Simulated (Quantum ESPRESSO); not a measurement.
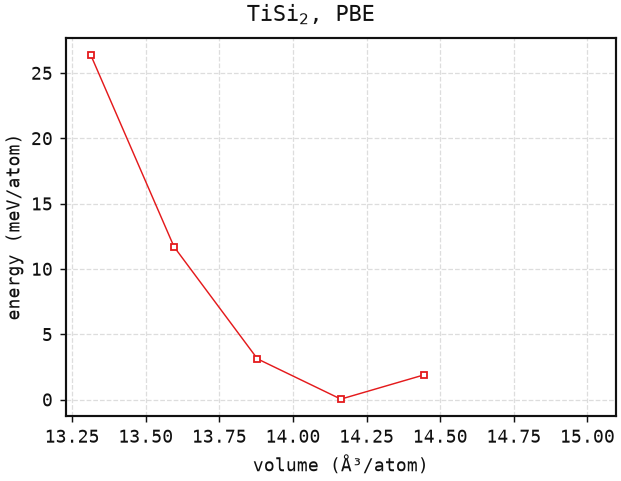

The figure shows the energy against volume for TiSi₂, space group Immm (No. 71).

Cell as given: a = 4.779 Å, b = 4.779 Å, c = 4.779 Å, α = 144.10°, β = 138.02°, γ = 56.40°; 3 atoms.

Calculation (Quantum ESPRESSO 7.5): plane-wave DFT, no spin polarisation; energies at scaled volumes of the given cell, shape and fractions fixed, counted from the fit's minimum, third-order Birch-Murnaghan fit. Level: PBE.

```
       setting                    value
        k mesh                 12×12×12
   occupations              Fermi–Dirac
smearing width                  0.05 eV
    potentials  SSSP 1.3 efficiency PBE
   wave cutoff                 748.3 eV
density cutoff                  5987 eV
```

The points at volume 14.73 Å³/atom and 15.01 Å³/atom are left out of the plot. What values does the calculation give there?

```json
{"volume (Å³/atom)": "14.73", "energy (meV/atom)": "8.19"}
{"volume (Å³/atom)": "15.01", "energy (meV/atom)": "18.49"}
```

Note: the atomic fractions, and in a volume scan the shape, are frozen while scaling, which makes layered, chain and framework solids too stiff.

Timing: the PBE equation of state behind this (3 atoms in its input) took 13 min of wall time on 2 MPI ranks of Intel Xeon Platinum 8488C (Sapphire Rapids). Command: `OMP_NUM_THREADS=1 mpirun -n 2 pw.x -nk 2 -in pw.in > pw.out`. The host was shared with other jobs, which can slow a run.
